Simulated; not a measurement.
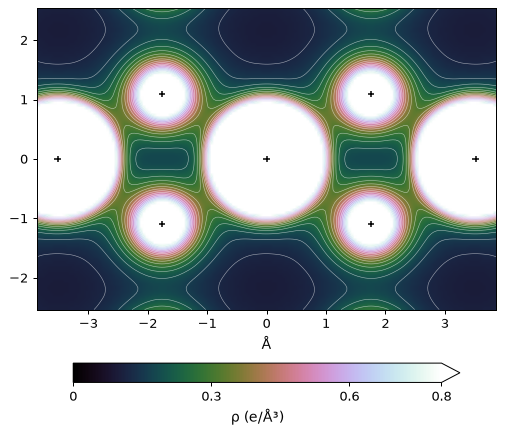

The valence electron density on a plane through atoms (crosses mark nuclei in the plane).

The calculation used DFT PBE, scalar-relativistic, plane waves, PAW.

Candidates:
A. Al₂Au, a = 6.00 Å, b = 6.00 Å, c = 6.00 Å, α = 90.00°, β = 90.00°, γ = 90.00°. Space group Fm-3m; computed pressure about 3 GPa in this cell; computed without spin polarisation.
B. YTe, a = 6.17 Å, b = 6.17 Å, c = 6.17 Å, α = 90.00°, β = 90.00°, γ = 90.00°. Space group Fm-3m; computed without spin polarisation.
C. HfH₂, a = 3.52 Å, b = 3.52 Å, c = 4.37 Å, α = 90.00°, β = 90.00°, γ = 90.00°. Space group I4/mmm; changed on purpose from its base cell (volume × 1.03, shape and atoms relaxed); computed pressure about −4 GPa in this cell.

Q: Which candidate gave the map?

A: Candidate C: HfH₂ on the (100) plane of the conventional cell, which holds Hf and H. Hf–H (2.07 Å): ρ is about 0.58 e/Å³ halfway.

Timing: 3 timed runs behind this (inputs of 2 to 3 atoms) took 4.2 to 28 s of wall time each, on one thread of Arm Neoverse V2 (where recorded). Some hosts were shared with other jobs. The program was a development build.
